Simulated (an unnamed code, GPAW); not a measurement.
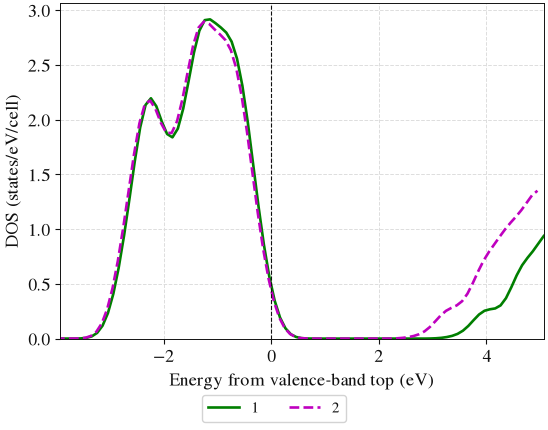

Total densities of states of antifluorite-type Li2Se, space group Fm-3m, 3 atoms in the primitive cell (cubic a = 6.005 Å), by two methods on the same cell. The DOS curves are built from the levels of the k mesh with Gaussians 0.55 eV wide, which also blur the band edges; ripples of that width can come from the mesh. Each is counted from its own valence-band top.

> Which curve is which? The methods: r2SCAN (unnamed code), LDA (GPAW).

1 is r2SCAN (unnamed code); 2 is LDA (GPAW). r2SCAN (unnamed code) gives a gap of 3.48 eV and LDA (GPAW) gives a gap of 2.81 eV.

Settings. r2SCAN (unnamed code): unnamed-code PAW, no spin polarisation, no spin-orbit coupling, 8×8×8 k mesh, 500 eV cutoff, Fermi-Dirac smearing of 0.05 eV (unnamed code). LDA (GPAW): the program's PAW data sets (release 1.2.1) made for this functional, no spin polarisation, no spin-orbit coupling, 8×8×8 k mesh, 800 eV cutoff, Fermi-Dirac smearing of 0.05 eV (GPAW).

Gaps are the smallest over all k points computed. The two runs differ in program as well. Spin-orbit coupling is left out, which matters for Se. LDA, GGA and most meta-GGA functionals understate gaps. r2SCAN (unnamed code): the PAW data sets were made with another functional.

Wall-clock times with 3 atoms in the input: r2SCAN band structure in the unnamed code, 5 s on 2 threads of Arm Neoverse V1. The hosts were shared, and the unnamed code was a development build.
